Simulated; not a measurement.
ZrS: several calculations on one system

**1. Vibrations**

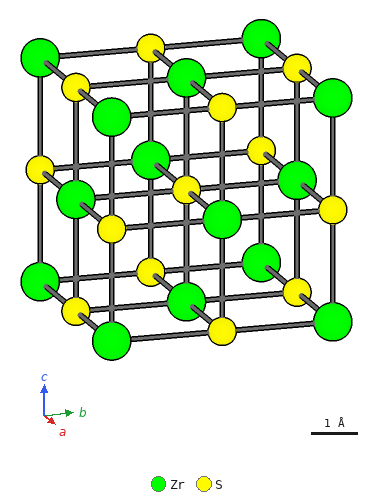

Normal modes of a crystal of ZrS relaxed at 8 GPa, at the zone centre. Style: ball-and-stick. Shown: the conventional cell (4 times the calculation's cell), slightly off an axis. Lengths and directions refer to the drawn axes.

Computed with DFT PBE, scalar-relativistic, plane waves, PAW.

The input:
```yaml
crystal:
  lattice:
    - [0.0, 2.5695771566, 2.5695771566]
    - [2.5695771566, 0.0, 2.5695771566]
    - [2.5695771566, 2.5695771566, 0.0]
  atoms:
    - { symbol: Zr, position: [0.0, 0.0, 0.0] }
    - { symbol: S, position: [0.5, 0.5, 0.5] }
basis:
  ecutwfc: 420
kpoints:
  mp_grid: { grid: [14, 14, 14] }
hamiltonian:
  xc: pbe
scf:
  occupations: { method: fermi_dirac, width: 0.15 }
output:
  eigenvalues: true
phonons:
  method: dfpt
  eigenvectors: true
```

Command:
```bash
dft run input.yaml --threads 1 --pin off --max-ram 3072MiB --backend cpu --events-out ev --progress --plain --runs-dir out
```

The frequencies depend somewhat on the k-mesh and the smearing.

### Which optical modes does it have, at what frequencies, and is it stable there?

The calculation's cell holds 2 atoms, so there are 3 optical modes, in 1 level. The optical modes span T₁u. No level is unstable.

```tsv
level	symmetry	frequency (cm⁻¹)	activity
1	T₁u	277	infrared-active
```

In this calculation the crystal has no gap, so free carriers would screen its infrared response.

The modes drawn as arrows (one member of each degenerate set):

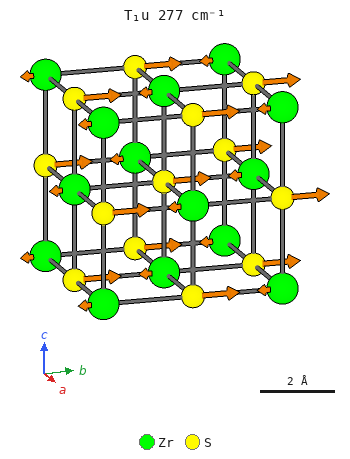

**2. Vibrations**

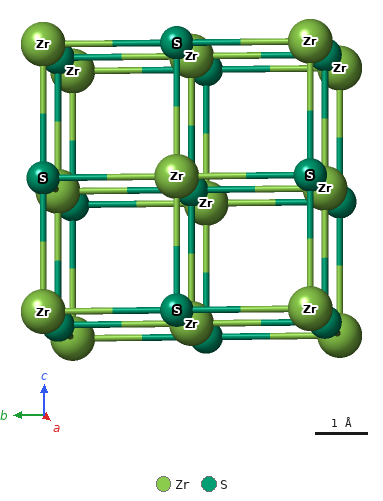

Phonons of solid ZrS at 1.02 times its rest volume, at the zone centre. Style: ball-and-stick. Shown: the conventional cell (4 times the calculation's cell), from a free direction. Lengths and directions refer to the drawn axes.

Computed with DFT PBE, scalar-relativistic, plane waves, PAW.

Input
```yaml
crystal:
  lattice:
    - [0.0, 2.6332990578, 2.6332990578]
    - [2.6332990578, 0.0, 2.6332990578]
    - [2.6332990578, 2.6332990578, 0.0]
  atoms:
    - { symbol: Zr, position: [0.0, 0.0, 0.0] }
    - { symbol: S, position: [0.5, 0.5, 0.5] }
basis:
  ecutwfc: 420
kpoints:
  mp_grid: { grid: [14, 14, 14] }
hamiltonian:
  xc: pbe
scf:
  occupations: { method: fermi_dirac, width: 0.15 }
output:
  eigenvalues: true
phonons:
  method: dfpt
  eigenvectors: true
```

Launched with:
```bash
dft run input.yaml --threads 1 --pin off --max-ram 3072MiB --backend cpu --events-out ev --progress --plain --runs-dir out
```

The frequencies depend somewhat on the k-mesh and the smearing.

Give the spectrum at this point.

Answer. The calculation's cell holds 2 atoms, so there are 3 optical modes, in 1 level. The optical modes span T₁u. No level is unstable.

```tsv
level	symmetry	frequency (cm⁻¹)	activity
1	T₁u	224	infrared-active
```

In this calculation the crystal has no gap, so free carriers would screen its infrared response.

The displacement patterns (one member of each degenerate set):

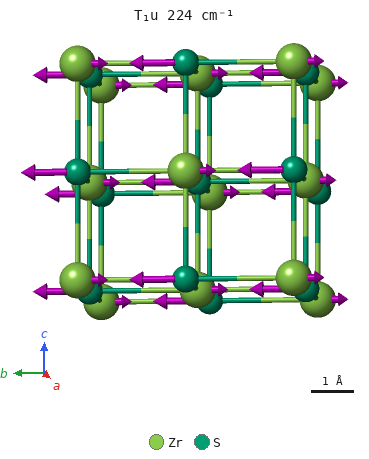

**3. One mode**

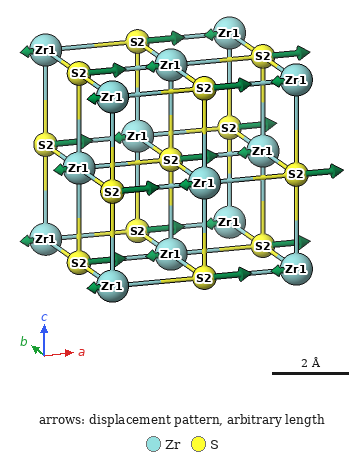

One vibrational mode of solid ZrS at 0.98 times its rest volume at the zone centre. The green arrows give the relative displacements of the atoms. A ball-and-stick model of the conventional cell (4 times the calculation's cell), seen slightly off an axis. Lengths and directions refer to the drawn axes.

Method: DFT PBE, scalar-relativistic, plane waves, PAW. Set-up: plane-wave cutoff 420 eV; k-point mesh 14 × 14 × 14; occupations fermi dirac; smearing width 0.15 eV; no spin polarisation.

The frequencies depend somewhat on the k-mesh and the smearing.

Question: Give the symmetry, activity and frequency of this mode.

Answer: This is the T₁u mode (triply degenerate; one member of the set is drawn) at 253 cm⁻¹, the only optical level, infrared-active by symmetry. The S sublattice moves against the Zr sublattice, along a; it stretches short S–Zr bonds (2.60 Å); the kinetic energy is shared as S 74 %, Zr 26 %. In this calculation the crystal has no gap, so free carriers would screen its infrared response.

**4. Softest mode**

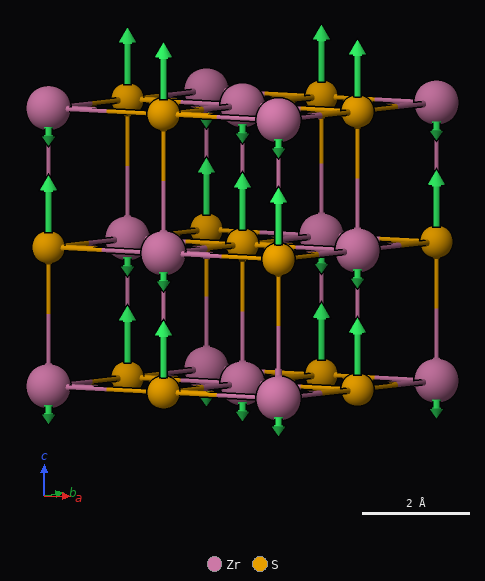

The lowest optical mode of crystalline ZrS, space group Fm-3m (No. 225), at the zone centre. Displacements are drawn as green arrows; their common scale and sign are arbitrary. The picture is a ball-and-stick view of the conventional cell (4 times the calculation's cell), seen from a free direction. Lengths and directions refer to the drawn axes.

Level of theory: DFT PBE, scalar-relativistic, plane waves, PAW. Settings: plane-wave cutoff 420 eV; k-point mesh 14 × 14 × 14; occupations fermi dirac; smearing width 0.15 eV; no spin polarisation.

The frequencies depend somewhat on the k-mesh and the smearing.

### Is the structure stable against all modes at this point?

Yes: this softest mode has a real frequency, and so have all others here. That speaks for this wave vector alone: the rest of the zone isn't judged here. This is the T₁u mode (triply degenerate; one member of the set is drawn) at 7.14 THz, the only optical level, infrared-active by symmetry. The S sublattice moves against the Zr sublattice, along c; it stretches short S–Zr bonds (2.62 Å); the kinetic energy is shared as S 74 %, Zr 26 %. In this calculation the crystal has no gap, so free carriers would screen its infrared response.

Run times: 4 timed runs behind this (PBE phonon) took 28 to 70 s of wall time each, on one thread of Intel Xeon Platinum 8488C (Sapphire Rapids) or Intel Xeon at 2.5 GHz (Skylake/Cascade Lake). The hosts were shared with other jobs. The program was a development build.
